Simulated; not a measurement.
This input was run:

```yaml
crystal:
  lattice:
    - [7.66609213, 0.0, 0.0]
    - [0.0, 3.44778885, 0.0]
    - [0.0, 0.0, 5.42584038]
  atoms:
    - { symbol: Zr, position: [0.1695677, 0.75, 0.85604599] }
    - { symbol: Zr, position: [0.6695677, 0.75, 0.64395401] }
    - { symbol: Zr, position: [0.3304323, 0.25, 0.35604599] }
    - { symbol: Zr, position: [0.8304323, 0.25, 0.14395401] }
    - { symbol: O, position: [0.89001977, 0.75, 0.89155425] }
    - { symbol: O, position: [0.64336367, 0.25, 0.86905084] }
    - { symbol: O, position: [0.14336367, 0.25, 0.63094916] }
    - { symbol: O, position: [0.39001977, 0.75, 0.60844575] }
    - { symbol: O, position: [0.60998023, 0.25, 0.39155425] }
    - { symbol: O, position: [0.85663633, 0.75, 0.36905084] }
    - { symbol: O, position: [0.35663633, 0.75, 0.13094916] }
    - { symbol: O, position: [0.10998023, 0.25, 0.10844575] }
hamiltonian:
  xc: rpbe
  pseudopotentials: { kind: paw }
kpoints:
  mp_grid: { grid: [4, 8, 5] }
  band_path:
    path:
      - [[0.0, 0.0, 0.0], [0.0, 0.5, 0.0], [0.0, 0.5, 0.5], [0.0, 0.0, 0.5], [0.0, 0.0, 0.0], [0.5, 0.0, 0.0], [0.5, 0.5, 0.0], [0.5, 0.5, 0.5], [0.5, 0.0, 0.5], [0.5, 0.0, 0.0]]
      - [[0.0, 0.0, 0.5], [0.5, 0.0, 0.5]]
      - [[0.5, 0.5, 0.0], [0.0, 0.5, 0.0]]
      - [[0.0, 0.5, 0.5], [0.5, 0.5, 0.5]]
    npoints: 10
scf:
  occupations: { method: fermi_dirac, width: 0.05 }
  n_extra_bands: 30
output:
  forces: true
  stress: true
  eigenvalues: true
  fatbands: false
```

System: ZrO₂, space group Pnma (No. 62), 12 atoms in the cell.

Level of theory: RPBE, built-in PAW, no spin polarisation, no spin-orbit coupling, 4×8×5 k mesh, 420 eV cutoff.

What will the band structure and density of states look like? The path is Γ–X–S–Y–Γ–Z–U–R–T–Z|Y–T|U–X|S–R.

The material is gapped. The gap along this path is 4.18 eV and indirect, from the valence-band top between Γ and X to the conduction-band bottom at Γ; the smallest direct gap is 4.41 eV, between Γ and X. At X the top valence band lies only 0.09 eV lower. The top valence band spans 0.5 eV and the lowest conduction band 0.7 eV. The direct gaps are 5.14 eV at R, 4.95 eV at Z and 5.33 eV at U.

The PAW data sets were made with another functional. LDA, GGA and most meta-GGA functionals understate gaps. The cell is at 8 GPa in this functional. The usual form of ZrO2 is monoclinic. In reduced coordinates of the cell that was run, X is (0, 0.5, 0), S is (0, 0.5, 0.5), Y is (0, 0, 0.5), Z is (0.5, 0, 0), U is (0.5, 0.5, 0), R is (0.5, 0.5, 0.5) and T is (0.5, 0, 0.5).

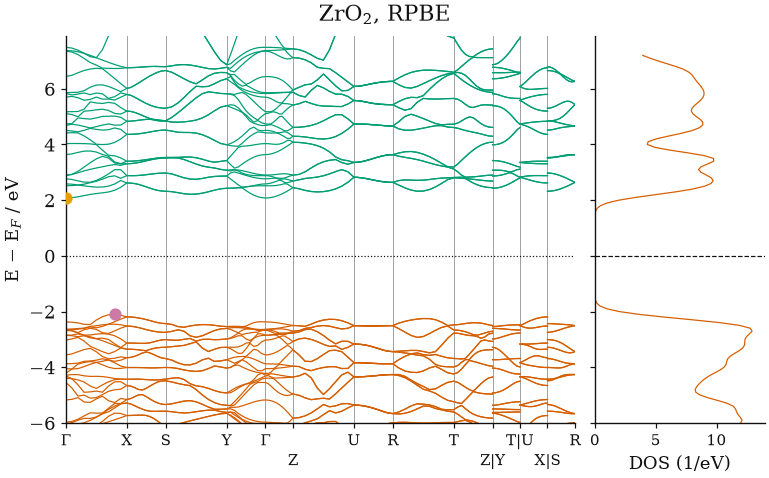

Band structure and density of states. Energies are counted from the Fermi level. The DOS curve is built from the levels of the k mesh with Gaussians 0.55 eV wide, which also blur the band edges; ripples of that width can come from the mesh.

The RPBE band structure behind this (12 atoms in its input) took 23 s of wall time on 4 threads of Arm Neoverse V1, with a peak memory of 1 GiB. The command was `dft run input.yaml --threads 4 --pin off --max-ram 11264MiB --backend cpu --events-out ev --progress --plain --runs-dir out`. The host was shared, and the program was a development build.
